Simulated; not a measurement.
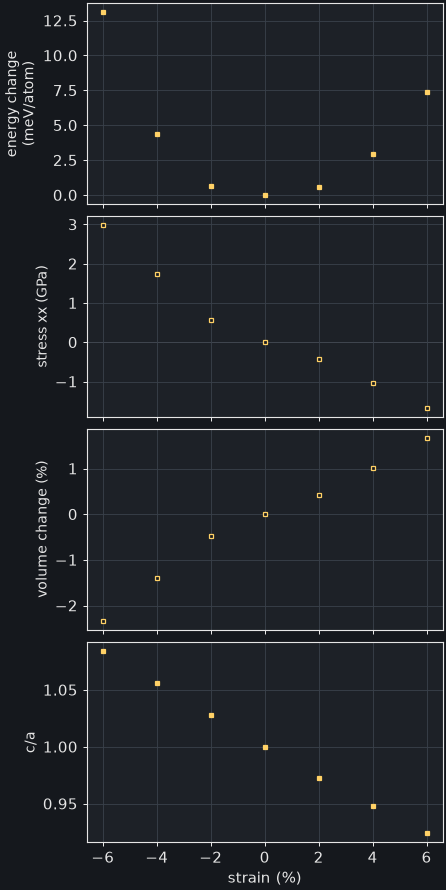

The picture above shows the energy change, stress xx, volume change and c/a against strain for CaHg, space group Pm-3m (No. 221).

Starting cell:
```xyz
2
Lattice="3.7995 0.0000 0.0000 0.0000 3.7995 0.0000 0.0000 0.0000 3.7995" Properties=species:S:1:pos:R:3 pbc="T T T"
Ca    0.0000    0.0000    0.0000
Hg    1.8998    1.8998    1.8998
```

Method: energy, stress and cell of a relaxed crystal along a series of strains, atoms and what the cell freedom names relaxed within the symmetry; stress is positive in compression; plane waves with PAW datasets, Γ-centred k mesh; energies extrapolated to zero smearing. Level: PBE, no spin polarisation.

wave cutoff 420 eV; k mesh 12×12×12; occupations Gaussian; smearing width 0.1 eV; strain kind uniaxial along a; cell freedom lengths b and c free, angles held.

The numbers behind the figure:

```tsv
strain (%)	energy change (meV/atom)	stress xx (GPa)	volume change (%)	c/a
-6	13.08	2.98	-2.33	1.0844
-4	4.40	1.74	-1.40	1.0557
-2	0.66	0.56	-0.48	1.0283
0	0.00	0.01	0.00	1.0000
2	0.60	-0.43	0.42	0.9728
4	2.94	-1.04	1.02	0.9477
6	7.35	-1.67	1.67	0.9239
```

Wall time of the runs with 2 atoms in the input: PBE single point, 4.4 s; PBE cell relaxation (6 runs), 40 to 45 s each. They ran on one thread (processor not recorded). Each time covers all that its run computed. The program was a development build.
